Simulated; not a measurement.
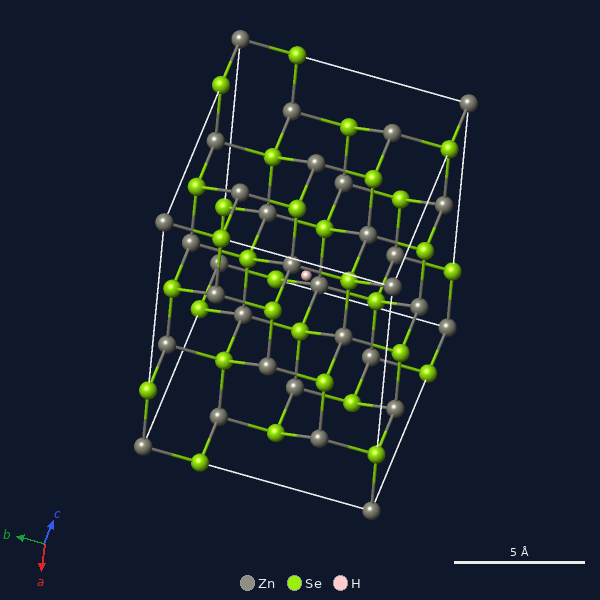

Drawn in the ball-and-stick manner and seen from a general direction. One supercell is outlined, and atoms on its boundary appear in each equivalent place. The host is ZnSe, in a cell of 32 sites, and the cell is neutral.

Q: How does this supercell depart from the perfect host?

A: An interstitial hydrogen atom. It has no bonds drawn to it.

All computed values are from the program, DFT PBE, scalar-relativistic, plane waves, PAW. Settings: plane waves up to 420 eV, a 2×2×2 k-point grid, Gaussian smearing of 0.01 eV, collinear spins.

Q: Does the defect carry a magnetic moment?

A: Yes, a net moment of 1.0 μB per cell in this solution.

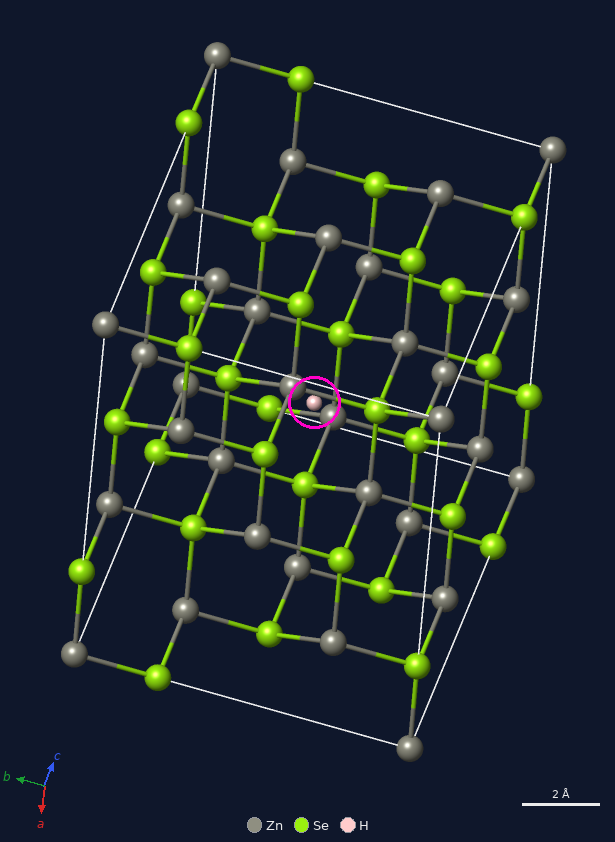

The same cell with a ring at the defect's site.

The atoms were relaxed in the host's cell with DFT PBE, scalar-relativistic, plane waves, PAW.

Timing: a run of the PBE relaxation behind this (33 atoms in its input) took 2.4 min of wall time on 4 threads of Intel Xeon 6975P-C (Granite Rapids), with a peak memory of 4.2 GiB. The machine was shared with other jobs. The program was a development build.
